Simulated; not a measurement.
**Geometry relaxation of CoSbS (part 2 of 2)**

Continued. System: CoSbS (6 atoms in the cell). Method: DFT PBE, scalar-relativistic, plane waves, PAW, no spin polarisation; cutoff 420 eV, 10×8×6 k-mesh, Gaussian smearing of 0.1 eV. The structure derives from an entry of the Crystallography Open Database.

Geometry of the input (Å; fractional positions):
```
3.6080  0.0000  0.0000
0.0000  4.8730  0.0000
0.0000  0.0000  5.8520
Co 0.0000  0.2806  0.0000
Co 0.5000  0.7194  0.5000
Sb 0.0000  0.0412  0.3740
Sb 0.5000  0.9588  0.8740
S  0.0000  0.4540  0.6337
S  0.5000  0.5460  0.1337
```

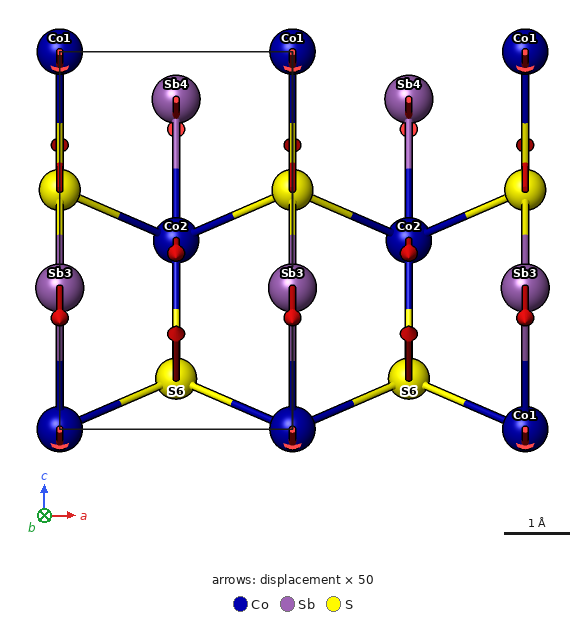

**Figure 1.** The starting structure with the displacements (without the part carried along by the change of the cell) as red arrows, magnified 50 times (ball-and-stick view of the cell of the calculation, repeated 2 × 1 × 1, along the b axis). The energy falls by 26.0 meV per cell of the calculation in 5 geometry steps. The largest force component goes from 0.32 to 0.0017 eV/Å. The pressure goes from 0.88 to 0.00 GPa. The largest moves relative to the cell, 0.032 Å, are those of Sb3 and Sb4. By element the largest moves are Sb 0.032 Å, S 0.030 Å, Co 0.017 Å. The volume changes by +0.5 %, with a 3.608 → 3.640 Å (+0.9 %), b 4.873 → 4.866 Å (−0.1 %), c 5.852 → 5.839 Å (−0.2 %). Distances before and after: Sb3–S5 2.521 → 2.578 Å, Co1–S5 2.304 → 2.282 Å, Co1–Sb3 2.480 → 2.493 Å, Co1–S6 2.354 → 2.349 Å. The space group stays Pmn2_1 (No. 31). A last SCF at the same geometry on a re-selected plane-wave basis shifts the energy by −0.2 meV per cell of the calculation. (Atoms are counted from 1 in the order of the input.)

```
basis re-selected at this cell: Δ(F+E_penalty+E_count) = -2.324e-4 eV, ΔP = +0.001 GPa vs the last step (what re-selecting the basis moved, of the pressure what is left beyond the Pulay correction that the steps carried, after the strain that the cell walked since its last selection, with what the two solves' SCF thresholds leave and, on support functions, any second-order correction that the steps lacked; it is no measure of the basis error at this ecutwfc). This SCF's stress stands 9.20e-3 GPa from its target on what of the cell is left free (relax.cell.stress_tol is 5.00e-2 GPa) and its largest allowed force component is 1.69e-3 eV/Å (relax.f_tol is 5.00e-3 eV/Å): within both
SCF converged after 6 iterations
Free energy (F): -25027.523740 eV
Harris-Foulkes:  -25027.523740 eV  (|F-HF|=0.00e0)
Internal energy: -25027.518709 eV  (E = F + TS)
E sigma→0 (E₀):  -25027.521225 eV
Entropy (-TS):   -0.005031 eV (-0.839 meV/atom)
Fermi energy:    12.924708 eV
--- Per-component energies (eV) ---
  E_band       = -868.446830
  E_kinetic    = 1541.990777
  E_local      = -10804.294364  (includes V_loc(G=0)·N_el)
  E_nonlocal   = 1696.479074
  E_hartree    = 4732.360445
  E_xc         = -791.209614
  E_vxc        = -781.041081  (∫ρ·V_xc dr)
  E_paw        = -13387.487985  (= ΣΔE_a)
  E_vpaw       = -1986.302399  (= ΣTr[D̂ρ^β])
  E_aug_tail   = 0.000157  (compensation charges beyond the density's cutoff)
  E_ewald      = -8015.357200
  E_smearing   = -0.005031  (= −TS)
  E_closure    = 0.000000  (closes the sum)
  Σ components = -25027.523740   (vs F -25027.523740, Δ=0.00e0)
--- Forces (eV/Å), atoms counted from 1 ---
  atom   1  Co     0.00000000     0.00012357     0.00168816
  atom   2  Co     0.00000000    -0.00012357     0.00168816
  atom   3  Sb     0.00000000     0.00103832    -0.00136871
  atom   4  Sb     0.00000000    -0.00103832    -0.00136871
  atom   5  S      0.00000000     0.00014907    -0.00031956
  atom   6  S     -0.00000000    -0.00014907    -0.00031956
  max |Σ_I F_I| component: 2.05e-7 eV/Å
--- Stress (GPa, compression-positive) ---
        0.009201       0.000000      -0.000000
        0.000000      -0.003182       0.000000
        0.000000       0.000000      -0.008994
  P = ⅓ Tr σ = -0.0010 GPa (-0.010 kbar)
--- Band table (eV; the first three rows and the last of 120) ---
  k-point 0: bands = ["-81.9474", "-81.9473", "-45.3151", "-45.3148", "-45.2384", "-45.2384", "-45.2168", "-45.2167", "-16.4181", "-16.4113", "-16.3844", "-16.3701", "-16.3557", "-16.3352", "-16.2824", "-16.2732", "-16.2702", "-16.2440", "-2.1775", "-0.5037", "3.0618", "3.4357", "6.1444", "7.6396", "8.2377", "8.9698", "9.0170", "9.3193", "9.4082", "10.5193", "10.6317", "11.1209", "11.3161", "11.4563", "11.5623", "11.6414", "11.9368", "12.8127", "13.2191", "14.8909", "16.1932", "16.3370", "16.4697", "16.5858", "17.0605", "18.2611"]
  k-point 1: bands = ["-81.9474", "-81.9473", "-45.3150", "-45.3149", "-45.2384", "-45.2384", "-45.2168", "-45.2167", "-16.4177", "-16.4117", "-16.3820", "-16.3676", "-16.3573", "-16.3375", "-16.2803", "-16.2731", "-16.2705", "-16.2470", "-2.0908", "-0.6549", "3.0987", "3.4315", "6.2391", "7.7423", "8.0337", "8.9911", "9.0344", "9.2081", "9.2937", "10.6605", "10.9652", "11.2057", "11.2510", "11.4828", "11.5520", "11.6826", "11.9209", "12.7332", "13.2759", "14.7653", "16.1289", "16.1935", "16.2876", "16.2943", "17.2433", "18.3519"]
  k-point 2: bands = ["-81.9473", "-81.9473", "-45.3150", "-45.3149", "-45.2384", "-45.2384", "-45.2168", "-45.2167", "-16.4165", "-16.4129", "-16.3760", "-16.3617", "-16.3610", "-16.3437", "-16.2741", "-16.2728", "-16.2713", "-16.2548", "-1.8411", "-1.0265", "3.1959", "3.3989", "6.4777", "7.4652", "8.0486", "8.6874", "9.0508", "9.2254", "9.7400", "10.7523", "11.0908", "11.1622", "11.3646", "11.4010", "11.7403", "11.8098", "11.8858", "12.4984", "13.5268", "14.7890", "15.1141", "15.8998", "16.1946", "16.2299", "17.6109", "18.5894"]
  k-point 119: bands = ["-81.9473", "-81.9473", "-45.3148", "-45.3148", "-45.2382", "-45.2382", "-45.2188", "-45.2188", "-16.4069", "-16.4069", "-16.3858", "-16.3858", "-16.3459", "-16.3459", "-16.2701", "-16.2701", "-16.2466", "-16.2466", "-0.6017", "-0.6017", "3.4127", "3.4127", "6.4058", "6.4058", "6.6985", "6.6985", "9.2975", "9.2975", "10.2346", "10.2346", "11.0440", "11.0440", "11.2399", "11.2399", "11.7514", "11.7514", "11.8515", "11.8515", "14.1641", "14.1641", "15.1672", "15.1672", "15.2512", "15.2512", "18.8126", "18.8126"]
--- Relaxed structure (6 steps of the walk, 6 accepted, 1 SCFs on fresh bases) ---
  F+E_penalty+E_count = -25027.52374047 eV   max|allowed force component| = 1.688e-3 eV/Å   (the final SCF, on the basis selected at the relaxed cell)
  cell:  # Å, volume = 103.4378 Å³
    - [3.6402576437919003, 2.761839390480383e-19, -1.3510615281829755e-18]
    - [3.7301672255573443e-19, 4.86628032810918, -1.818224991306737e-33]
    - [-2.1913558932723878e-18, -2.1835117277092192e-33, 5.839155633650649]
  atoms:
    - { symbol: Co, position: [-1.6829805773995856e-19, 0.2839917778080516, -0.0009551334830132674] }
    - { symbol: Co, position: [0.49999999999999994, 0.7160082221919484, 0.4990448665169867] }
    - { symbol: Sb, position: [6.276247973689826e-19, 0.03508996761033637, 0.37211707416231393] }
    - { symbol: Sb, position: [0.49999999999999994, 0.9649100323896636, 0.8721170741623138] }
    - { symbol: S, position: [-6.466352685458164e-19, 0.45921657096715435, 0.6365380593206994] }
    - { symbol: S, position: [0.49999999999999994, 0.5407834290328456, 0.13653805932069935] }
```

**Trajectory as extended XYZ (Å, eV, eV/Å), 7 frames, from step=1 to step=7**
```
6
Lattice="3.6080 0.0000 0.0000 0.0000 4.8730 0.0000 0.0000 0.0000 5.8520" Properties=species:S:1:pos:R:3:forces:R:3 step=1 energy=-25027.49749 pressure_GPa=0.88
Co    0.0000    1.3674    0.0000    0.0000   0.1585  -0.1503
Co    1.8040    3.5056    2.9260    0.0000  -0.1585  -0.1503
Sb    0.0000    0.2008    2.1886    0.0000  -0.2767  -0.1064
Sb    1.8040    4.6722    5.1146    0.0000   0.2767  -0.1064
S     0.0000    2.2123    3.7084    0.0000   0.3160   0.2567
S     1.8040    2.6607    0.7824    0.0000  -0.3160   0.2567
6
Lattice="3.6535 0.0000 0.0000 0.0000 4.8702 0.0000 0.0000 0.0000 5.8411" Properties=species:S:1:pos:R:3:forces:R:3 step=2 energy=-25027.52072 pressure_GPa=-0.44
Co    0.0000    1.3753   -0.0034    0.0000   0.0606  -0.0508
Co    1.8267    3.4949    2.9171    0.0000  -0.0606  -0.0508
Sb    0.0000    0.1736    2.1800    0.0000  -0.0201  -0.0374
Sb    1.8267    4.6966    5.1005    0.0000   0.0201  -0.0374
S     0.0000    2.2412    3.7095    0.0000  -0.0084   0.0882
S     1.8267    2.6290    0.7890    0.0000   0.0084   0.0882
6
Lattice="3.6414 0.0000 0.0000 0.0000 4.8603 0.0000 0.0000 0.0000 5.8515" Properties=species:S:1:pos:R:3:forces:R:3 step=3 energy=-25027.52295 pressure_GPa=-0.14
Co    0.0000    1.3783   -0.0032    0.0000   0.0188  -0.0326
Co    1.8207    3.4820    2.9225    0.0000  -0.0188  -0.0326
Sb    0.0000    0.1704    2.1759    0.0000   0.0022   0.0122
Sb    1.8207    4.6899    5.1017    0.0000  -0.0022   0.0122
S     0.0000    2.2323    3.7238    0.0000  -0.0063   0.0204
S     1.8207    2.6280    0.7981    0.0000   0.0063   0.0204
6
Lattice="3.6394 0.0000 0.0000 0.0000 4.8666 0.0000 0.0000 0.0000 5.8363" Properties=species:S:1:pos:R:3:forces:R:3 step=4 energy=-25027.52348 pressure_GPa=0.08
Co    0.0000    1.3823   -0.0045    0.0000   0.0036  -0.0138
Co    1.8197    3.4843    2.9137    0.0000  -0.0036  -0.0138
Sb    0.0000    0.1694    2.1714    0.0000   0.0093   0.0049
Sb    1.8197    4.6972    5.0895    0.0000  -0.0093   0.0049
S     0.0000    2.2349    3.7143    0.0000  -0.0040   0.0089
S     1.8197    2.6317    0.7962    0.0000   0.0040   0.0089
6
Lattice="3.6402 0.0000 0.0000 0.0000 4.8660 0.0000 0.0000 0.0000 5.8387" Properties=species:S:1:pos:R:3:forces:R:3 step=5 energy=-25027.52351 pressure_GPa=0.02
Co    0.0000    1.3818   -0.0051    0.0000   0.0022  -0.0062
Co    1.8201    3.4842    2.9142    0.0000  -0.0022  -0.0062
Sb    0.0000    0.1705    2.1724    0.0000   0.0016   0.0029
Sb    1.8201    4.6955    5.0918    0.0000  -0.0016   0.0029
S     0.0000    2.2349    3.7163    0.0000  -0.0033   0.0034
S     1.8201    2.6311    0.7970    0.0000   0.0033   0.0034
6
Lattice="3.6403 0.0000 0.0000 0.0000 4.8663 0.0000 0.0000 0.0000 5.8392" Properties=species:S:1:pos:R:3:forces:R:3 step=6 energy=-25027.52351 pressure_GPa=-0.00
Co    0.0000    1.3820   -0.0056    0.0000   0.0002   0.0017
Co    1.8201    3.4843    2.9140    0.0000  -0.0002   0.0017
Sb    0.0000    0.1708    2.1728    0.0000   0.0011  -0.0014
Sb    1.8201    4.6955    5.0924    0.0000  -0.0011  -0.0014
S     0.0000    2.2347    3.7168    0.0000   0.0002  -0.0003
S     1.8201    2.6316    0.7973    0.0000  -0.0002  -0.0003
6
Lattice="3.6403 0.0000 0.0000 0.0000 4.8663 0.0000 0.0000 0.0000 5.8392" Properties=species:S:1:pos:R:3:forces:R:3 step=7 energy=-25027.52374 pressure_GPa=-0.00
Co    0.0000    1.3820   -0.0056    0.0000   0.0001   0.0017
Co    1.8201    3.4843    2.9140    0.0000  -0.0001   0.0017
Sb    0.0000    0.1708    2.1728    0.0000   0.0010  -0.0014
Sb    1.8201    4.6955    5.0924    0.0000  -0.0010  -0.0014
S     0.0000    2.2347    3.7168    0.0000   0.0001  -0.0003
S     1.8201    2.6316    0.7973    0.0000  -0.0001  -0.0003
```

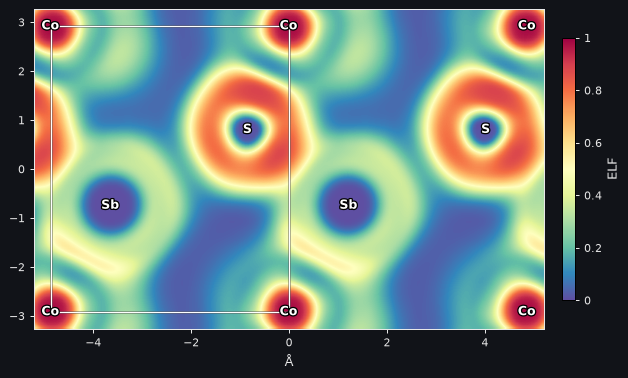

**Figure 2.** Electron localisation function on the (100) plane of the conventional cell. Atoms in the plane: Co, Sb and S. Co–S (2.28 Å): the ELF is about 0.50 at the midpoint (no shared pair; the contact is polar). Co–Sb (2.49 Å): the ELF is about 0.55 at the midpoint (no shared electron pair). Sb–S (2.58 Å): the ELF is about 0.60 at the midpoint. The strong features right at Co lie inside the PAW spheres (semicore, d or f shells) and say nothing about bonding. The plotted fields are those of the smooth pseudo-waves, so they aren't physical inside the PAW spheres.

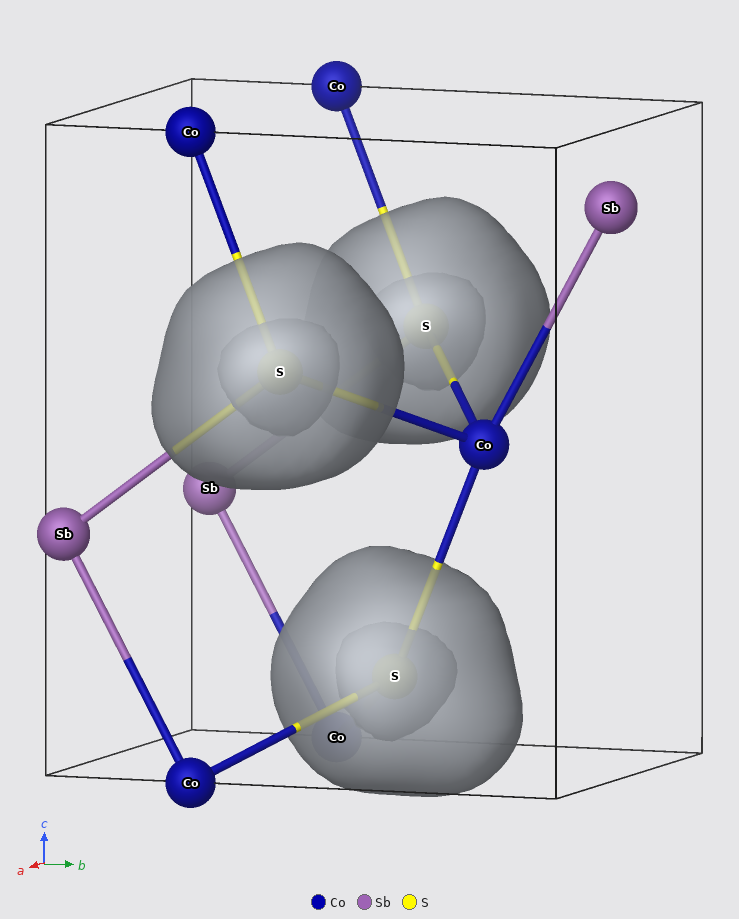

**Figure 3.** Isosurface of the electron localisation function at 0.65 (grey), seen slightly off an axis. Only the valence region is drawn (cores and ρ < 0.01 e/Å³ removed). Sticks mark near contacts. The outline is the cell set on symmetry axes. Profiles from the grid: Co–S (2.28 Å): the ELF is about 0.50 at the midpoint (a polar contact without a shared pair, in a metal). Co–Sb (2.49 Å): the ELF is about 0.55 at the midpoint (no shared electron pair).

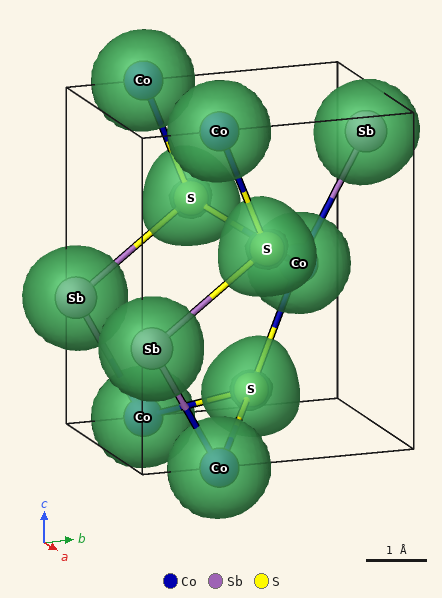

**Figure 4.** Isosurface of the valence charge density (pseudo) at 0.8 e/Å³ (green), seen slightly off an axis. Sticks mark near contacts. The outline is the cell set on symmetry axes. At this value the density breaks into separate islands; it holds about 70 % of the electrons treated as valence (semicore included). It is pinched off along the Co–S (2.28 Å), Co–Sb (2.49 Å), Sb–S (2.58 Å) and Co–S (2.35 Å) contacts. On the grid the lowest density along these lines, outside the cores, is 0.54 e/Å³ (Co–S, 2.28 Å), 0.47 e/Å³ (Co–Sb, 2.49 Å), 0.47 e/Å³ (Sb–S, 2.58 Å) and 0.47 e/Å³ (Co–S, 2.35 Å).

**Summary**

- outcome: converged
- space group (tolerance 0.01 Å): Pmn2₁ (31)
- electrons treated: 76
- free energy: −25027.5237 eV
- Fermi energy: 12.925 eV
- gap on the k-point mesh: none (metallic)
- pressure: 0.00 GPa
- final volume: 103.44 Å³
- largest force (length of the vector) at the end: 0.002 eV/Å
- final cell: a = 3.640 Å, b = 4.866 Å, c = 5.839 Å, α = 90.00°, β = 90.00°, γ = 90.00°
- wall time: 50 s (CPU time 3.3 min)
- peak memory: 0.78 GiB

**Notes**

The run has no spin polarisation, so a magnetic state may lie lower.
